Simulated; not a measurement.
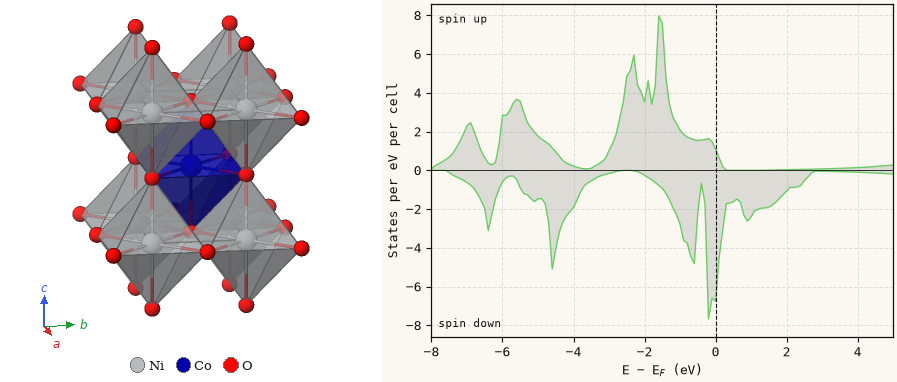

Density of states of CoNiO₂, space group P4/mmm, 4 atoms in the cell (a = 3.014 Å, c = 4.222 Å (tetragonal axes)), beside the structure. Method: PBEsol, all-electron LAPW, collinear spin, ferromagnetic start, no spin-orbit coupling, 9×9×6 k mesh in the self-consistent step, Fermi-Dirac smearing of 0.05 eV. Energies are counted from the Fermi level. Spin-down states are drawn negative.

It is a metal. The density of states is about 7.2 per eV and cell at the Fermi level (mean within 0.1 eV) and changes fast nearby: within 0.3 eV it runs from 1.7 to 9.3 per eV and cell. The two spin channels differ: the cell has a net moment of 4.6 μB, with spin up in the majority.

The density of states comes from the program's own step for it, whose mesh and broadening can differ from those of the self-consistent step. The run ends ferromagnetic, with 4.56 μB a cell. Semilocal functionals often make such compounds metallic where correlation or magnetic order opens a gap, which also shifts bond lengths. The magnetic state is the one that this start led to; another may lie lower. The k mesh is thin for a metal, so its Fermi level is uncertain. The cell is at −12 GPa in this functional. The cell comes from a database of computed structures, and whether it is the stable form of this composition wasn't checked.

Time and hardware: the run behind this (4 atoms in its input) needed 27 s (wall time) on 4 threads of Arm Neoverse V2, with a peak memory of 0.71 GiB. Launch command: `dft run input.yaml --threads 4 --pin off --max-ram 12288MiB --backend cpu --events-out ev --progress --plain --runs-dir out`. The host was shared, so the time is rough. The program was a development build.
